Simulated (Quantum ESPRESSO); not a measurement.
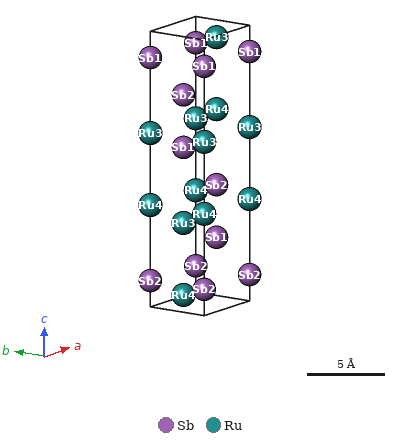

**Figure 1.** The structure (spheres-only view of the cell 3 times as large as that of the calculation, set on its symmetry axes, seen at an oblique angle; atoms are numbered from 1 in the order of the input). An atom can appear more than once, as a periodic image.

# Projected density-of-states run, with input and output: SbRu (part 1 of 2)

- system: SbRu (R-3m, 4 atoms in the cell)
- method: Kohn-Sham DFT of a periodic cell, optB86b-vdW, PseudoDojo 0.4 SR PBE stringent, no spin polarisation (Quantum ESPRESSO 7.5)

The structure was made by swapping elements on the sites of another compound; it need not be a known phase.

The program's output
```
This program is part of the open-source Quantum ESPRESSO suite
     for quantum simulation of materials; please cite
         "P. Giannozzi et al., J. Phys.:Condens. Matter 21 395502 (2009);
         "P. Giannozzi et al., J. Phys.:Condens. Matter 29 465901 (2017);
         "P. Giannozzi et al., J. Chem. Phys. 152 154105 (2020);
          URL
     in publications or presentations arising from this work. More details at

     IMPORTANT: XC functional enforced from input :
     Exchange-correlation= VDW-DF-OB86
                           (   1   4  24   0   1   0   0)
     Any further DFT definition will be discarded
     Please, verify this is what you really want

     Message from routine setup:
     using ibrav=0 with symmetry is DISCOURAGED, use correct ibrav instead

     G-vector sticks info
     --------------------
     sticks:   dense  smooth     PW     G-vecs:    dense   smooth      PW
     Sum        2859    2859    839                74005    74005   11593

     Using Slab Decomposition

     bravais-lattice index     =            0
     lattice parameter (alat)  =      13.0951  a.u.
     unit-cell volume          =     548.0548 (a.u.)^3
     number of atoms/cell      =            4
     number of atomic types    =            2
     number of electrons       =        78.00
     number of Kohn-Sham states=           51
     kinetic-energy cutoff     =     100.0000  Ry
     charge density cutoff     =     400.0000  Ry
     scf convergence threshold =      8.0E-10
     mixing beta               =       0.5000
     number of iterations used =            8  plain     mixing
     Exchange-correlation= VDW-DF-OB86
                           (   1   4  24   0   1   0   0)

     celldm(1)=  13.095072  celldm(2)=   0.000000  celldm(3)=   0.000000
     celldm(4)=   0.000000  celldm(5)=   0.000000  celldm(6)=   0.000000

     crystal axes: (cart. coord. in units of alat)
               a(1) = (   0.272439   0.157293   0.949229 )
               a(2) = (  -0.272439   0.157293   0.949229 )
               a(3) = (   0.000000  -0.314586   0.949229 )

     reciprocal axes: (cart. coord. in units 2 pi/alat)
               b(1) = (  1.835273  1.059595  0.351162 )
               b(2) = ( -1.835273  1.059595  0.351162 )
               b(3) = (  0.000000 -2.119191  0.351162 )

     PseudoPot. # 1 for Sb read from file:
     Sb.upf
     Pseudo is Norm-conserving + core correction, Zval = 23.0
     Generated using ONCVPSP code by D. R. Hamann
     Using radial grid of 1434 points,  6 beta functions with:
                l(1) =   0
                l(2) =   0
                l(3) =   1
                l(4) =   1
                l(5) =   2
                l(6) =   2

     PseudoPot. # 2 for Ru read from file:
     Ru.upf
     Pseudo is Norm-conserving + core correction, Zval = 16.0
     Generated using ONCVPSP code by D. R. Hamann
     Using radial grid of 1584 points,  6 beta functions with:
                l(1) =   0
                l(2) =   0
                l(3) =   1
                l(4) =   1
                l(5) =   2
                l(6) =   2

     atomic species   valence    mass     pseudopotential
     Sb               23.00   121.76000     Sb( 1.00)
     Ru               16.00   101.07000     Ru( 1.00)

     12 Sym. Ops., with inversion, found

   Cartesian axes

     site n.     atom                  positions (alat units)
         1        Sb     tau(   1) = (   0.0000000   0.0000000   2.5761032  )
         2        Sb     tau(   2) = (   0.0000000   0.0000000   0.2715843  )
         3        Ru     tau(   3) = (   0.0000000   0.0000000   1.7957270  )
         4        Ru     tau(   4) = (   0.0000000   0.0000000   1.0519604  )

     number of k points=    13  Fermi-Dirac smearing, width (Ry)=  0.0037
                       cart. coord. in units 2pi/alat
        k(    1) = (   0.0000000   0.0000000   0.0000000), wk =   0.0312500
        k(    2) = (   0.0000000  -0.5297977   0.0877905), wk =   0.1875000
        k(    3) = (  -0.0000000   1.0595953  -0.1755811), wk =   0.0937500
        k(    4) = (  -0.4588182  -0.2648988   0.1755811), wk =   0.1875000
        k(    5) = (  -0.4588182   1.3244941  -0.0877905), wk =   0.3750000
        k(    6) = (  -0.4588182   0.7946965  -0.0000000), wk =   0.1875000
        k(    7) = (   0.9176365   0.5297977  -0.3511621), wk =   0.0937500
        k(    8) = (  -0.0000000   0.0000000   0.2633716), wk =   0.0625000
        k(    9) = (  -0.0000000   1.5893930  -0.0000000), wk =   0.1875000
        k(   10) = (  -0.0000000   1.0595953   0.0877905), wk =   0.1875000
        k(   11) = (   1.3764547   0.7946965  -0.2633716), wk =   0.1875000
        k(   12) = (   1.3764547   0.2648988  -0.1755811), wk =   0.1875000
        k(   13) = (   0.0000000   0.0000000  -0.5267432), wk =   0.0312500

     Dense  grid:    74005 G-vectors     FFT dimensions: (  90,  90,  90)

     Initial potential from superposition of free atoms

     starting charge      77.9973, renormalised to      78.0000

     %%%%%%%%%%%%%%%%%%%%%%%%%%%%%%%%%%%%%%%%%%%%%%%%%%%%%%%%%%%%%%%%%%%%%%%%
     %                                                                      %
     % You are using vdW-DF, which was implemented by the Thonhauser group. %
     % Please cite the following two papers that made this development      %
     % possible and the two reviews that describe the various versions:     %
     %                                                                      %
     %   T. Thonhauser et al., PRL 115, 136402 (2015).                      %
     %   T. Thonhauser et al., PRB 76, 125112 (2007).                       %
     %   K. Berland et al., Rep. Prog. Phys. 78, 066501 (2015).             %
     %   D.C. Langreth et al., J. Phys.: Condens. Matter 21, 084203 (2009). %
     %                                                                      %
     % If you are calculating stress with vdW-DF, please also cite:         %
     %                                                                      %
     %   R. Sabatini et al., J. Phys.: Condens. Matter 24, 424209 (2012).   %
     %                                                                      %
     %%%%%%%%%%%%%%%%%%%%%%%%%%%%%%%%%%%%%%%%%%%%%%%%%%%%%%%%%%%%%%%%%%%%%%%%

     %%%%%%%%%%%%%%%%%%%%%%%%%%%%%%%%%%%%%%%%%%%%%%%%%%%%%%%%%%%%%%%%%%%%%%%%
     %                                                                      %
     %  vdW-DF NEWS:                                                        %
     %                                                                      %
     %  * vdW-DF3 is now available. DOI: 10.1021/acs.jctc.0c00471           %
     %    use with input_dft = 'vdW-DF3-opt1' or 'vdW-DF3-opt2'             %
     %                                                                      %
     %  * Unscreened and range-separated hybrid vdW-DF-cx functionals       %
     %    DOI: 10.1063/1.4986522 and 10.1088/1361-648X/ac2ad2               %
     %    use with input_dft = 'vdW-DF-cx0'    and 'vdW-DF-ahcx'            %
     %  * Unscreened and range-separated hybrid vdW-DF2-b86r functionals    %
     %    DOI: 10.1063/1.4986522 and DOI: 10.1103/PhysRevX.12.041003        %
     %    use with input_dft = 'vdW-DF2-br0' and 'vdW-DF2-ahbr'             %
     %                                                                      %
     %%%%%%%%%%%%%%%%%%%%%%%%%%%%%%%%%%%%%%%%%%%%%%%%%%%%%%%%%%%%%%%%%%%%%%%%

     Starting wfcs are   46 randomized atomic wfcs +    5 random wfcs

     Self-consistent Calculation

     iteration #  1     ecut=   100.00 Ry     beta= 0.50
     Davidson diagonalization with overlap
     ethr =  1.00E-02,  avg # of iterations =  4.9

     Threshold (ethr) on eigenvalues was too large:
     Diagonalizing with lowered threshold

     Davidson diagonalization with overlap
     ethr =  3.00E-04,  avg # of iterations =  2.4

     total energy              =   -1414.78853512 Ry
     estimated scf accuracy    <       0.23740165 Ry

     iteration #  2     ecut=   100.00 Ry     beta= 0.50
     Davidson diagonalization with overlap
     ethr =  3.04E-04,  avg # of iterations =  2.7

     total energy              =   -1414.74507852 Ry
     estimated scf accuracy    <       0.83921709 Ry

     iteration #  3     ecut=   100.00 Ry     beta= 0.50
     Davidson diagonalization with overlap
     ethr =  3.04E-04,  avg # of iterations =  2.1

     total energy              =   -1414.85853157 Ry
     estimated scf accuracy    <       0.11001721 Ry

     iteration #  4     ecut=   100.00 Ry     beta= 0.50
     Davidson diagonalization with overlap
     ethr =  1.41E-04,  avg # of iterations =  1.0

     total energy              =   -1414.87163086 Ry
     estimated scf accuracy    <       0.00335148 Ry

     iteration #  5     ecut=   100.00 Ry     beta= 0.50
     Davidson diagonalization with overlap
     ethr =  4.30E-06,  avg # of iterations =  2.8

     total energy              =   -1414.87197532 Ry
     estimated scf accuracy    <       0.00017704 Ry

     iteration #  6     ecut=   100.00 Ry     beta= 0.50
     Davidson diagonalization with overlap
     ethr =  2.27E-07,  avg # of iterations =  2.9

     total energy              =   -1414.87198634 Ry
     estimated scf accuracy    <       0.00000901 Ry

     iteration #  7     ecut=   100.00 Ry     beta= 0.50
     Davidson diagonalization with overlap
     ethr =  1.15E-08,  avg # of iterations =  2.0

     total energy              =   -1414.87198739 Ry
     estimated scf accuracy    <       0.00000060 Ry

     iteration #  8     ecut=   100.00 Ry     beta= 0.50
     Davidson diagonalization with overlap
     ethr =  7.72E-10,  avg # of iterations =  2.0

     total energy              =   -1414.87198748 Ry
     estimated scf accuracy    <       0.00000003 Ry

     iteration #  9     ecut=   100.00 Ry     beta= 0.50
     Davidson diagonalization with overlap
     ethr =  4.27E-11,  avg # of iterations =  2.0

     total energy              =   -1414.87198748 Ry
     estimated scf accuracy    <          1.7E-09 Ry

     iteration # 10     ecut=   100.00 Ry     beta= 0.50
     Davidson diagonalization with overlap
     ethr =  2.22E-12,  avg # of iterations =  2.0

     End of self-consistent calculation

          k = 0.0000 0.0000 0.0000 (  9279 PWs)   bands (ev):

  -127.2468-127.2468 -80.4232 -80.4229 -80.3552 -80.3552 -80.3551 -80.3551
   -55.5503 -55.4222 -25.8263 -25.7088 -25.7088 -25.5789 -25.3992 -25.3991
   -12.4273 -12.4273 -12.4217 -12.4109 -12.4075 -12.4075 -12.3596 -12.3596
   -12.3524 -12.3524   4.8724   6.8783  10.7810  12.4209  12.4209  12.9897
    12.9897  13.1458  15.4031  15.4031  16.3778  16.3778  16.7727  19.9772
    19.9772  20.4143  21.0688  22.4052  22.4052  22.9861  23.8208  25.3491
    25.3491  25.9205  26.2008

          k = 0.0000-0.5298 0.0878 (  9253 PWs)   bands (ev):

  -127.2468-127.2468 -80.4231 -80.4229 -80.3553 -80.3552 -80.3552 -80.3552
   -55.5336 -55.4381 -25.8399 -25.7882 -25.7333 -25.5107 -25.3899 -25.3792
   -12.4323 -12.4259 -12.4207 -12.4113 -12.4053 -12.4042 -12.3587 -12.3534
   -12.3501 -12.3457   5.6459   7.1942  11.1930  12.3511  12.6217  12.8364
    13.5080  13.8741  14.3393  14.5897  16.0980  16.2425  16.6005  17.3308
    18.2044  19.4210  20.1622  20.6892  22.8439  23.7327  23.8909  24.8237
    26.7229  26.7631  27.0456

          k =-0.0000 1.0596-0.1756 (  9250 PWs)   bands (ev):

  -127.2468-127.2468 -80.4231 -80.4229 -80.3553 -80.3553 -80.3552 -80.3552
   -55.5067 -55.4640 -25.8521 -25.8407 -25.7552 -25.4730 -25.3784 -25.3617
   -12.4344 -12.4257 -12.4239 -12.4083 -12.4030 -12.4013 -12.3569 -12.3550
   -12.3402 -12.3401   6.8210   7.5244  11.0746  11.2579  13.0948  13.8154
    13.8969  14.1896  14.5033  14.8994  15.3063  15.8176  15.9546  16.4081
    16.5577  17.5308  18.9832  20.2620  20.8686  22.8829  23.8824  27.2502
    27.4851  27.7967  28.2021

          k =-0.4588-0.2649 0.1756 (  9271 PWs)   bands (ev):
```

Time and hardware: the Quantum ESPRESSO run behind this (4 atoms in its input) took 16 min of wall time on one thread of Intel Xeon Platinum 8175M (Skylake/Cascade Lake). The host was shared, so the time is rough.
